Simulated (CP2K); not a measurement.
# La2O3 (P-62m) in CP2K: settings compared, part 2 of 2

CP2K 2026.2. The steps go on from the part before.

### 4 Band structure, r2SCAN

The input, la2o3_bands.inp:

```
&GLOBAL
  PROJECT la2o3_bands
  RUN_TYPE ENERGY_FORCE
  PRINT_LEVEL LOW
&END GLOBAL
&FORCE_EVAL
  METHOD QS
  STRESS_TENSOR ANALYTICAL
  &DFT
    BASIS_SET_FILE_NAME BASIS_MOLOPT_UCL
    BASIS_SET_FILE_NAME BASIS_MOLOPT_UZH
    POTENTIAL_FILE_NAME POTENTIAL_UZH
    &MGRID
      CUTOFF 850
      REL_CUTOFF 60
      NGRIDS 4
    &END MGRID
    &QS
      METHOD GPW
      EPS_DEFAULT 1.0E-9
    &END QS
    &KPOINTS
      SCHEME MONKHORST-PACK 5 5 8
      GAMMA_CENTERED T
      SYMMETRY T
      SYMMETRY_BACKEND SPGLIB
    &END KPOINTS
    &SCF
      SCF_GUESS ATOMIC
      EPS_SCF 1.0E-6
      MAX_SCF 100
      ADDED_MOS 26
      CHOLESKY OFF
      EPS_EIGVAL 1.0E-7
      &DIAGONALIZATION ON
        ALGORITHM STANDARD
      &END DIAGONALIZATION
      &MIXING ON
        METHOD BROYDEN_MIXING
        ALPHA 0.4
        BETA 1.5
        NBUFFER 8
      &END MIXING
      &SMEAR ON
        METHOD FERMI_DIRAC
        ELECTRONIC_TEMPERATURE [K] 1160.452
      &END SMEAR
    &END SCF
    &XC
      &XC_FUNCTIONAL
        &MGGA_X_R2SCAN
        &END MGGA_X_R2SCAN
        &MGGA_C_R2SCAN
        &END MGGA_C_R2SCAN
      &END XC_FUNCTIONAL
    &END XC
    &PRINT
      &KPOINTS ON
      &END KPOINTS
      &MULLIKEN ON
      &END MULLIKEN
      &MO ON
        ENERGIES T
        OCCUPATION_NUMBERS T
        &EACH
          QS_SCF 0
        &END EACH
        ADD_LAST NUMERIC
      &END MO
      &BAND_STRUCTURE
        FILE_NAME bands.bs
        ADDED_MOS 2
        &KPOINT_SET
          UNITS B_VECTOR
          NPOINTS 6
          SPECIAL_POINT GAMMA 0.00000000 0.00000000 0.00000000
          SPECIAL_POINT M 0.50000000 0.00000000 0.00000000
          SPECIAL_POINT K 0.33333333 0.33333333 0.00000000
          SPECIAL_POINT GAMMA 0.00000000 0.00000000 0.00000000
          SPECIAL_POINT A 0.00000000 0.00000000 0.50000000
          SPECIAL_POINT L 0.50000000 0.00000000 0.50000000
          SPECIAL_POINT H 0.33333333 0.33333333 0.50000000
          SPECIAL_POINT A 0.00000000 0.00000000 0.50000000
        &END KPOINT_SET
        &KPOINT_SET
          UNITS B_VECTOR
          NPOINTS 6
          SPECIAL_POINT L 0.50000000 0.00000000 0.50000000
          SPECIAL_POINT M 0.50000000 0.00000000 0.00000000
        &END KPOINT_SET
        &KPOINT_SET
          UNITS B_VECTOR
          NPOINTS 6
          SPECIAL_POINT K 0.33333333 0.33333333 0.00000000
          SPECIAL_POINT H 0.33333333 0.33333333 0.50000000
        &END KPOINT_SET
      &END BAND_STRUCTURE
    &END PRINT
  &END DFT
  &SUBSYS
    &CELL
      ABC 6.2667802772 6.2667802772 3.2997660000
      ALPHA_BETA_GAMMA 90.0000000000 90.0000000000 120.0000000000
      PERIODIC XYZ
    &END CELL
    &COORD
      SCALED
      La  0.6666666667 0.3333333333 0.5000000000
      La  0.3333333333 0.6666666667 0.5000000000
      O   0.5080139900 0.0000000000 0.0000000000
      O   0.0000000000 0.5080139900 0.0000000000
      O   0.4919860100 0.4919860100 0.0000000000
    &END COORD
    &KIND La
      BASIS_SET TZVP-MOLOPT-SR-GTH-q11
      POTENTIAL GTH-SCAN-q11
    &END KIND
    &KIND O
      BASIS_SET TZVP-MOLOPT-SCAN-GTH-q6
      POTENTIAL GTH-SCAN-q6
    &END KIND
    &PRINT
      &ATOMIC_COORDINATES ON
      &END ATOMIC_COORDINATES
      &CELL ON
      &END CELL
      &SYMMETRY ON
      &END SYMMETRY
    &END PRINT
  &END SUBSYS
  &PRINT
    &FORCES ON
    &END FORCES
    &STRESS_TENSOR ON
    &END STRESS_TENSOR
  &END PRINT
&END FORCE_EVAL
```

Potentials or basis: POTENTIAL_UZH La GTH-SCAN-q11, O GTH-SCAN-q6; TZVP-MOLOPT-SR-GTH, TZVP-MOLOPT-SCAN-GTH basis.

Launch:

```bash
> OMP_NUM_THREADS=1 mpirun -n 3 cp2k.psmp -i la2o3_bands.inp -o la2o3_bands.out
```

Wall time 4.1 min (3 MPI ranks of Intel Xeon 6975P-C (Granite Rapids), shared host).

It converged, with:

* Free energy: -3041.6474 eV
* Pressure: 0.5 GPa
* Largest force: 0.039 eV/Å
* Band gap on the k mesh: 1.92 eV, indirect (least direct gap 2.35 eV)
* Band gap along the path: 1.92 eV, indirect (least direct gap 2.35 eV)
* Mulliken charges: La +1.86; O -1.24 e

Forces in eV/Å, atoms in the order of the input:
```
La   0.000  0.000  0.000
La   0.000  0.000  0.000
O   -0.039  0.000  0.000
O    0.020 -0.034  0.000
O    0.020  0.034  0.000
```

Stress tensor (GPa, compression positive):
```
 1.64  0.00  0.00
 0.00  1.64  0.00
 0.00  0.00 -1.68
```

Levels at the corners of the path, in eV from the valence-band top:
| point | band 17 | band 18 | band 19 | band 20 | band 21 | band 22 | band 23 | band 24 |
| --- | --- | --- | --- | --- | --- | --- | --- | --- |
| Γ | -0.93 | -0.93 | -0.61 | -0.43 | 1.92 | 4.30 | 5.43 | 5.43 |
| M | -1.59 | -1.09 | -1.09 | -0.88 | 3.27 | 4.25 | 5.18 | 5.78 |
| K | -1.40 | -1.30 | -1.30 | -0.91 | 3.88 | 3.88 | 4.89 | 6.30 |
| Γ | -0.93 | -0.93 | -0.61 | -0.43 | 1.92 | 4.30 | 5.43 | 5.43 |
| A | -1.11 | -1.11 | -0.23 | 0.00 | 5.01 | 5.01 | 5.53 | 6.31 |
| L | -1.60 | -1.32 | -0.60 | -0.59 | 4.75 | 5.97 | 6.41 | 6.76 |
| H | -1.71 | -1.66 | -0.64 | -0.64 | 4.90 | 6.11 | 6.11 | 7.11 |
| A | -1.11 | -1.11 | -0.23 | 0.00 | 5.01 | 5.01 | 5.53 | 6.31 |
| L | -1.60 | -1.32 | -0.60 | -0.59 | 4.75 | 5.97 | 6.41 | 6.76 |
| M | -1.59 | -1.09 | -1.09 | -0.88 | 3.27 | 4.25 | 5.18 | 5.78 |
| K | -1.40 | -1.30 | -1.30 | -0.91 | 3.88 | 3.88 | 4.89 | 6.30 |
| H | -1.71 | -1.66 | -0.64 | -0.64 | 4.90 | 6.11 | 6.11 | 7.11 |

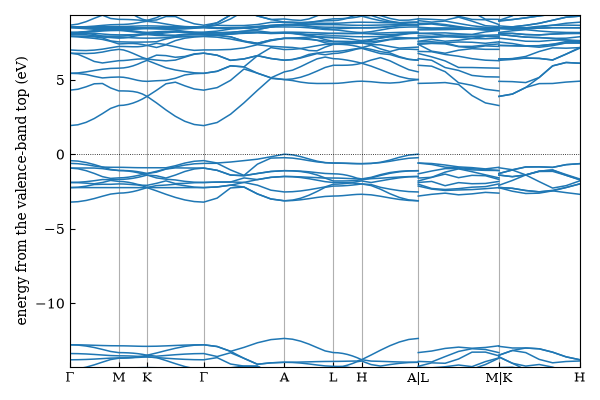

Bands along the path. Deeper bands lie below the picture.

Caveat: Mulliken charges move with the basis; spin-orbit coupling is left out, which moves the levels of the heavy elements; the basis of atomic orbitals isn't converged, which shifts pressures, moduli and gaps. r2SCAN opens gaps a little over a GGA but as a rule still falls short of measured ones.

### 5 Summary

| level | potentials or basis | smearing | EPS_DEFAULT | NGRIDS | points a segment of the path (NPOINTS) | bands added on the path | CUTOFF of the grids | gap on the mesh (eV) | pressure (GPa) | largest force (eV/Å) |
| --- | --- | --- | --- | --- | --- | --- | --- | --- | --- | --- |
| LDA | GTH_POTENTIALS La GTH-PADE-q11, O GTH-PADE-q6; TZVP-MOLOPT-SR-GTH, TZVP-MOLOPT-PBE-GTH basis | fermi-dirac 0.05 eV | 1.0E-10 | 4 | 8 | 4 | 600 Ry | 1.34 | -1.5 | 0.05 |
| PBEsol | GTH_POTENTIALS La GTH-PBE-q11; POTENTIAL_UZH O GTH-PBE-q6; TZVP-MOLOPT-SR-GTH, TZVP-MOLOPT-PBE-GTH basis | fermi-dirac 0.0259 eV | 1.0E-10 | 5 | 10 | 4 | 600 Ry | 1.37 | 0.9 | 0.01 |
| r2SCAN | POTENTIAL_UZH La GTH-SCAN-q11, O GTH-SCAN-q6; TZVP-MOLOPT-SR-GTH, TZVP-MOLOPT-SCAN-GTH basis | fermi-dirac 0.1 eV | 1.0E-9 | 4 | 6 | 2 | 850 Ry | 1.92 | 0.5 | 0.04 |

Alike in all rows: task band structure; no spin polarisation; cell as given; k mesh 5 × 5 × 8.

Caveats: spin-orbit coupling is left out, which moves the levels of the heavy elements; the basis of atomic orbitals isn't converged, which shifts pressures, moduli and gaps; the potentials were made for another functional, which shifts forces and pressure (some runs).

Total energies depend on the potentials used, so only differences within one code and one set of settings carry meaning.
